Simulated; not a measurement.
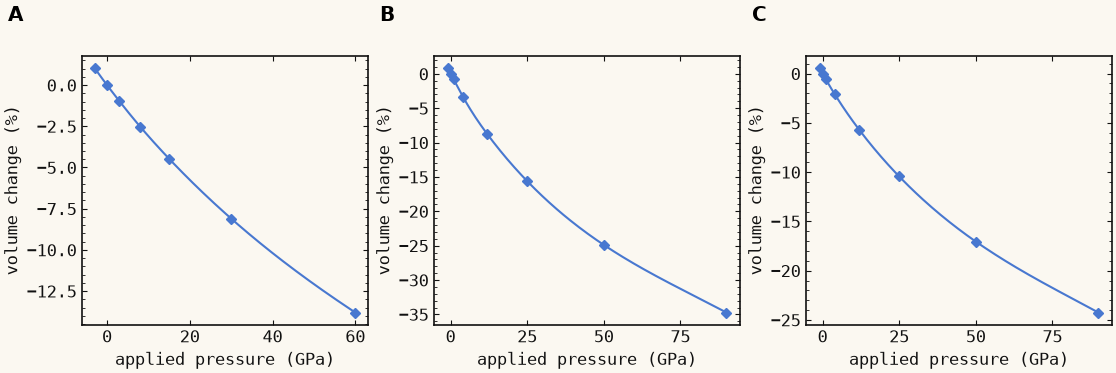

Each panel shows the volume change against applied pressure for one of these solids: Al₂Ru, I4/mmm (No. 139), 13.7 Å³/atom; TaN, P6/mmm (No. 191), 11.4 Å³/atom; Ti, Im-3m (No. 229), 16.5 Å³/atom.

Calculation: volume, enthalpy and cell of a crystal along a series of hydrostatic pressures at zero temperature, keeping its symmetry; changes are against the given cell; the k mesh follows the cell and the gap; plane waves with PAW datasets, Γ-centred k mesh; energies extrapolated to zero smearing. Level: PBEsol, no spin polarisation.

Match the panels to the solids.

Answer. A is TaN (volume change from −13.80 % to 1.03 %); B is Ti (volume change from −34.73 % to 0.84 %); C is Al₂Ru (volume change from −24.25 % to 0.56 %).

For Al₂Ru, limits of the calculation: far from the equilibrium volume.

For Ti, limits of the calculation: far from the equilibrium volume.

Time and hardware: 23 timed runs behind this took 6.2 s to 5.1 min of wall time each (median 2.2 min), on one thread of various AMD EPYC, Arm Neoverse and Intel Xeon processors. The hosts were shared, so the times are rough. The program was a development build.
